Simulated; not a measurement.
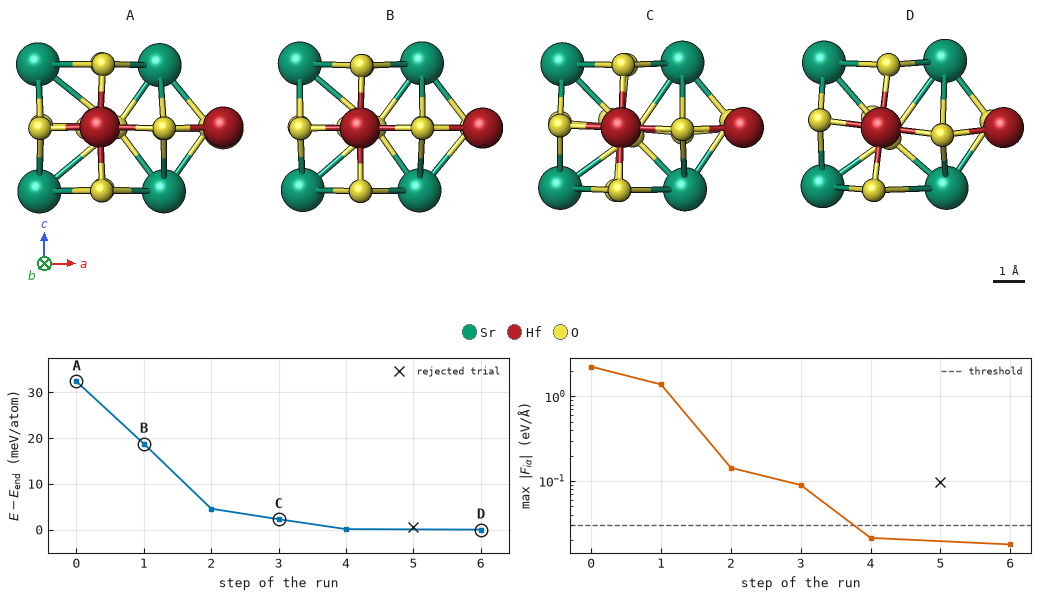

Frames of a relaxation of solid SrHfO3 (set up in P1), marked on the history of the run. The picture is a ball-and-stick view of the atoms within 4.2 Å of the atom that moves most (axes of the cell of the calculation), seen along the b axis.

Computed with DFT PBEsol, scalar-relativistic, plane waves, PAW.

The input:
```yaml
crystal:
  lattice:
    - [-5.7148343703, 5.7148343703, 0.0]
    - [-5.7148343703, -5.7148343703, 0.0]
    - [0.0, 0.0, 8.2708846148]
  atoms:
    - { symbol: Sr, position: [0.2571121832, 0.2569624196, 0.2496602013] }
    - { symbol: Sr, position: [0.750468052, 0.2381142334, 0.7480115354] }
    - { symbol: Sr, position: [0.7468117773, 0.7466339074, 0.2436945371] }
    - { symbol: Sr, position: [0.2382254819, 0.7489512351, 0.7475258843] }
    - { symbol: Sr, position: [0.7476531514, 0.2533021901, 0.2432653426] }
    - { symbol: Sr, position: [0.244779362, 0.2499736417, 0.7447898997] }
    - { symbol: Sr, position: [0.2555826229, 0.7495782081, 0.244128742] }
    - { symbol: Sr, position: [0.7413379745, 0.7462253963, 0.7509934781] }
    - { symbol: Hf, position: [0.4975632961, 0.5059835793, 0.500770352] }
    - { symbol: Hf, position: [-0.0021493848, 0.4955703712, 0.0036192182] }
    - { symbol: Hf, position: [-0.0052599224, 1.0097540353, 0.5036025196] }
    - { symbol: Hf, position: [0.4970742319, 1.0010371881, -0.0012609317] }
    - { symbol: Hf, position: [0.5086737846, 0.5018309714, -0.0028801071] }
    - { symbol: Hf, position: [-0.0058370361, 0.5055126925, 0.5001092267] }
    - { symbol: Hf, position: [-0.0001257916, 0.9997145562, 0.0021629836] }
    - { symbol: Hf, position: [0.4972897553, 0.9933971956, 0.4933004913] }
    - { symbol: O, position: [0.745808451, 0.0607691462, 0.9917408965] }
    - { symbol: O, position: [0.2547570957, 0.0652665688, 0.4932168265] }
    - { symbol: O, position: [0.2508004775, 0.5575392447, -0.0054025934] }
    - { symbol: O, position: [0.7499032601, 0.5456604288, 0.4958509458] }
    - { symbol: O, position: [0.4375024025, 0.2513702354, 0.0052958987] }
    - { symbol: O, position: [0.941101318, 0.2515730725, 0.4965322234] }
    - { symbol: O, position: [0.9417740343, 0.7557478798, -0.0002642356] }
    - { symbol: O, position: [0.4427238912, 0.7426846127, 0.5023598121] }
    - { symbol: O, position: [0.5549046569, 0.2573240318, 0.500978788] }
    - { symbol: O, position: [0.0533385439, 0.2474368402, -0.0033143019] }
    - { symbol: O, position: [0.0610626369, 0.7583351745, 0.4991296742] }
    - { symbol: O, position: [0.5534007361, 0.7471304004, -0.0108543921] }
    - { symbol: O, position: [0.2567503046, 0.4536511276, 0.495935814] }
    - { symbol: O, position: [0.7460257129, 0.4474216167, -0.0036243445] }
    - { symbol: O, position: [0.7549514675, 0.9429839292, 0.5057338926] }
    - { symbol: O, position: [0.2551590707, 0.9351798717, -0.0042889281] }
    - { symbol: O, position: [0.4965416527, 0.4993194226, 0.7516153487] }
    - { symbol: O, position: [0.0022429217, 0.4947567915, 0.2463811253] }
    - { symbol: O, position: [0.0025878343, 0.9998128047, 0.7525163205] }
    - { symbol: O, position: [0.4985916029, 1.0028078264, 0.2463167519] }
    - { symbol: O, position: [0.4942518201, 0.5016889706, 0.2524082914] }
    - { symbol: O, position: [0.0080288321, 0.499306159, 0.7507275351] }
    - { symbol: O, position: [0.0064411934, 0.9987768226, 0.2511711543] }
    - { symbol: O, position: [0.4935004345, 1.0016198705, 0.7538888891] }
basis:
  ecutwfc: 420
  xc_grid: 2
kpoints:
  mp_grid: { grid: [2, 2, 2], shift: [0.5, 0.5, 0.5] }
hamiltonian:
  xc: pbesol
scf:
  occupations: { method: gaussian, width: 0.02 }
output:
  forces: true
  stress: false
  eigenvalues: true
relax:
  adjacent_minimum: "off"
  f_tol: 0.03
  max_steps: 25
```

Launched with:
```bash
dft run input.yaml --threads 8 --pin off --max-ram 16384MiB --backend cpu --events-out ev --progress --plain --runs-dir out
```

Q: What happens along the run?

A: The largest moves, 0.42 Å, are those of O27 and O39. O27 goes roughly along [−2 −1 −3]. Largest moves by element: O 0.42 Å, Sr 0.23 Å, Hf 0.09 Å. The cell stays as it was. Among the contacts that change: Sr4–O27 2.505 → 3.139 Å, Sr3–O27 3.305 → 2.721 Å, Sr7–O39 2.849 → 3.323 Å, Sr7–O34 2.904 → 3.324 Å. Bond angles that change, for instance: Sr4–O27–Sr7 108.4° → 95.5°, Sr4–O27–Hf11 99.2° → 86.7°, Sr4–O27–Hf14 96.5° → 86.7°. The space group (tolerance 0.01 Å) goes from P1 (No. 1) to P2_1/m (No. 11). Over 5 accepted moves (6 points after the start) the energy falls by 32.4 meV per atom. The largest force component goes from 2.2 to 0.018 eV/Å. The line search rejected the trial step at point 5 of the run, counted from 0. The forces were under the threshold at step 4 (counted from 0), but the run went on from there. From step 0 to 1: Sr6 moves most (0.20 Å), energy −13.6 meV per atom. From step 1 to 3: O28 moves most (0.35 Å), energy −16.5 meV per atom. From step 3 to 6: O atoms move most (0.20 Å), energy −2.3 meV per atom.

| step | E − E(0), meV/atom | largest force component, eV/Å | note |
| --- | --- | --- | --- |
| 0 | 0.00 | 2.2474 |  |
| 1 | -13.62 | 1.3830 |  |
| 2 | -27.82 | 0.1431 |  |
| 3 | -30.11 | 0.0896 |  |
| 4 | -32.28 | 0.0212 |  |
| 5 | -31.73 | 0.0961 | rejected |
| 6 | -32.39 | 0.0178 |  |

Run time: the PBEsol relaxation behind this (40 atoms in its input) took 1.9 min (wall time) on 8 threads of Arm Neoverse V2, with a peak memory of 2.9 GiB. The host was shared, and the program was a development build.
